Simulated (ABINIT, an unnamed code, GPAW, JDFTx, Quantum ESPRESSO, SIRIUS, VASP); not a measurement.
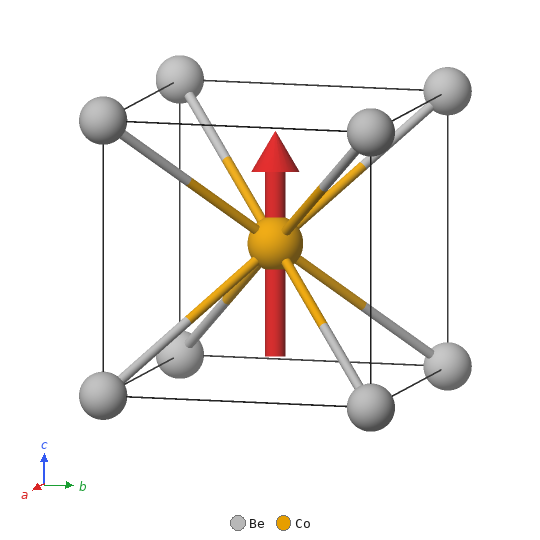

BeCo, caesium chloride (CsCl, B2) type, space group Pm-3m (No. 221), a = 2.606 Å, b = 2.606 Å, c = 2.606 Å, α = 90.00°, β = 90.00°, γ = 90.00°. The run's cell of 2 atoms, with the site moments from GPAW (PAW data 1.2.1) as arrows (above 0.25 μB; red up, blue down). The cell is a structure as deposited in the Crystallography Open Database.

One fixed geometry in eight programs or potential sets. Alike in all runs: functional PBE; k mesh 10 × 10 × 10 on the run's cell of 2 atoms; occupations fermi-dirac, width 0.05 eV; collinear spin, ferromagnetic start; no spin-orbit coupling. All runs are metallic.

| program | pressure (GPa) | net moment (μB per cell of 2) |
| --- | --- | --- |
| SIRIUS (PseudoDojo 0.4.1 standard) | -2.2 | 0.48 |
| GPAW (PAW data 1.2.1) | -1.1 | 0.44 |
| ABINIT (JTH PAW PBE v2.0) | ? | ? |
| Quantum ESPRESSO (SSSP 1.3 efficiency) | -2.7 | 0.46 |
| JDFTx (PseudoDojo 0.5 standard with smoothed tails) | -2.2 | 0.48 |
| VASP (PBE potentials, release 64 Co, Be) | -3.0 | 0.40 |
| JDFTx (PseudoDojo 0.5 standard) | -2.2 | 0.48 |
| unnamed-code LAPW (all-electron) | -2.9 | 0.42 |

### Estimate the row of ABINIT (JTH PAW PBE v2.0).

A pressure of -3.0 GPa and a moment of 0.42 μB. The other rows span -3.0 to -1.1 GPa and 0.40 to 0.48 μB.

### Is this cell larger or smaller than the equilibrium cell of this functional?

Larger: all pressures given are negative (-3.0 to -1.1 GPa), so its volume would shrink.

Plane-wave pressures hold the error of each finite cutoff. Each run keeps the magnetic state that it reached from a ferromagnetic start.

Time and hardware: PBE single point in the unnamed code, 22 s on 2 threads. Each time covers all that its run computed. The hosts were shared with other jobs. The unnamed code was a development build. The version of Quantum ESPRESSO was 7.5.
